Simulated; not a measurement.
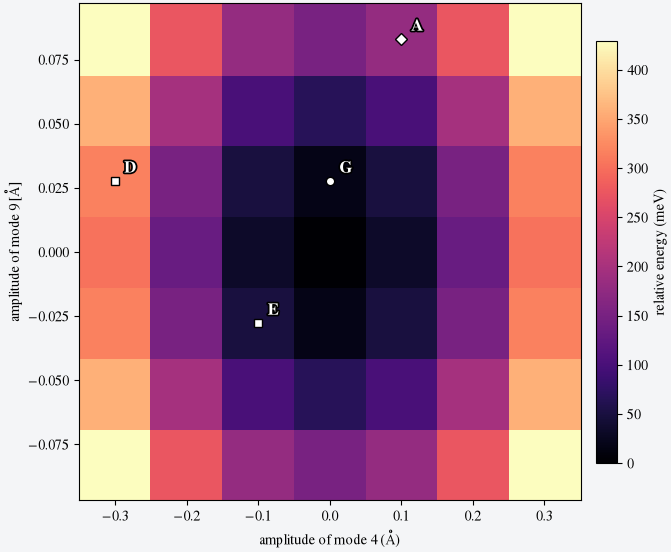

GaP (F-43m, No. 216; 4 atoms in the cell). 
- The energy is mapped over two normal modes frozen in (zone-centre modes of the 4-atom cell of this scan, which folds in the wave vector (0, 1/2, 1/2) of the primitive cell).
- Coordinates scanned: (1) amplitude of mode 4 (101 cm⁻¹), largest displacement; (2) amplitude of mode 9 (365 cm⁻¹), largest displacement.
- Nothing is relaxed (the cell and all other modes fixed).
- Grid: 7 × 7 points; 16 points were computed and 33 follow by symmetry.
- Points are written as (first, second).
- Energies are in meV per cell, from the lowest grid point.
- Level of theory: DFT LDA, scalar-relativistic, plane waves, PAW. Settings: cutoff 420 eV, k-mesh 8×8×6 in the order of the run's cell vectors, gaussian smearing 0.05 eV, no spin polarisation.

Drawn: one coloured cell a grid point, lettered points.

Question: Is A the lowest point of the computed grid?

Answer: No. A lies 181 meV above the lowest grid point, which is at (0.0 Å, 0.000 Å).

Question: Rank the lettered points by energy, lowest first.

Answer: G (17 meV), E (50 meV), A (181 meV), D (316 meV).

PAW datasets: the set soft_1.

The run behind this (4 atoms in its input) took 10 min of wall time on one thread of Arm Neoverse N1. Command: `dft run input.yaml --threads 1 --pin off --max-ram 2048MiB --backend cpu --events-out ev --progress --plain --runs-dir out`. The host was shared, and the program was a development build.
